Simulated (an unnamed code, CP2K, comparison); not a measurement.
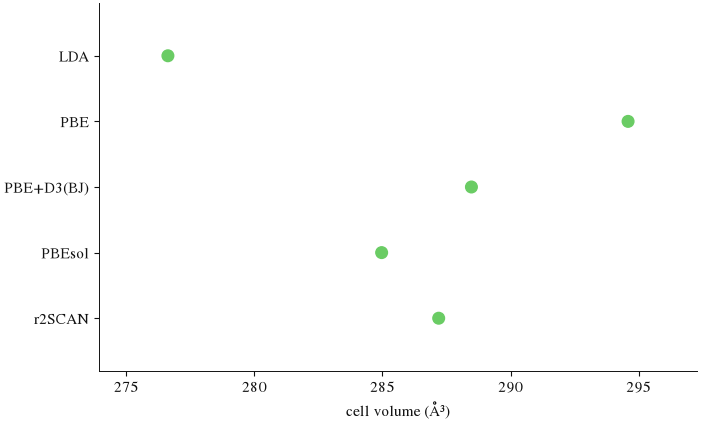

The plot gives the volume of the conventional cell of YPO₄ (zircon), space group I4_1/amd (No. 141) by several levels of theory; the measured value is left out.

How it was computed, with the unnamed code: density functional and related methods for the ideal system with static nuclei, beside a published experiment.

measurement temperature 300 K.

The measurement: synchrotron powder XRD, third-order Birch-Murnaghan fit; ground flux-grown crystals, neon medium.

Settings: LDA: 420 eV, k mesh 6×6×6, own relaxed cell; PBE: 420 eV, k mesh 6×6×6, own relaxed cell; PBE+D3(BJ): 420 eV, k mesh 6×6×6, own relaxed cell; PBEsol: 420 eV, k mesh 6×6×6, own relaxed cell; r2SCAN: 500 eV, k mesh 6×6×6, own relaxed cell.

**What does the experiment give, and which level comes nearest?**

The measured value is 285.6 ± 0.8 Å³. Nearest: PBEsol. From nearest to farthest: PBEsol 285.0 (−0.2 %); r2SCAN 287.2 (+0.6 %); PBE+D3(BJ) 288.5 (+1.0 %); LDA 276.6 (−3.1 %); PBE 294.6 (+3.1 %) (values in Å³). The measurement lies within the span of the levels: LDA falls short and PBE overshoots, the usual pattern of over- and underbinding.

Note: about the measurement: zero-pressure volume from equation-of-state fit at room temperature, not a direct ambient refinement; about the measurement and the calculation: same conventional cell with Z=4; room-temperature equation-of-state volume beside the static one; runs made as convergence tests (coarser mesh, lower cutoff, thinner slab) are left out here.

Notes kept with the whole set of runs made for this paper; some concern runs or levels that aren't shown here:
- Warning in the output of PBE, cutoff lowered to 240 eV probe on 4×4×4, PBE, cutoff lowered to 240 eV prerelax on 4×4×4, PBE, cutoff lowered to 240 eV relax on 6×6×6, PBE, cutoff lowered to 240 eV tight on 6×6×6, PBE, cutoff lowered to 240 eV elastic on 6×6×6: Warning: basis.ecutwfc = 240 eV is below the records' recommended 420 eV, and the density's cutoff is lower with it unless basis.ecutrho_ratio is high enough to keep the records' density cutoff: compare with a run at a higher cutoff
- Levels with a program named in square brackets are cheap methods (force fields, semi-empirical and tight-binding models, small bases), run as shipped; force fields were fitted by their makers to measured properties of such substances, so their agreement is no prediction.
- The PBE, cutoff lowered to 240 eV energy-volume fit is poor and is not used.
- The levels marked 'coarse k mesh' or 'cutoff lowered' are unconverged on purpose, to show what the saving costs.
- The runs used are flagged as follows: the cutoff lies below the one recommended for the datasets (PBE, cutoff lowered to 240 eV probe on 4×4×4, PBE, cutoff lowered to 240 eV prerelax on 4×4×4, PBE, cutoff lowered to 240 eV relax on 6×6×6, PBE, cutoff lowered to 240 eV tight on 6×6×6).

Run times (inputs of 12 atoms; wall time), on 1 to 4 threads of various AMD EPYC, Arm Neoverse and Intel Xeon processors: PBE single point in the unnamed code (9 runs), 0.72 to 4.7 s each on 1 to 4 threads; r2SCAN single point in the unnamed code, 4.3 s on 4 threads; r2SCAN cell relaxation in the unnamed code, 26 s on 4 threads; PBE+D3(BJ) cell relaxation in the unnamed code, 38 s on 4 threads; PBE elastic-constant run in the unnamed code (2 runs), 93 s to 5.9 min each on one thread. The times give a sense of scale, and aren't a controlled comparison. The hosts were shared, so the times are rough. The unnamed code was a development build.
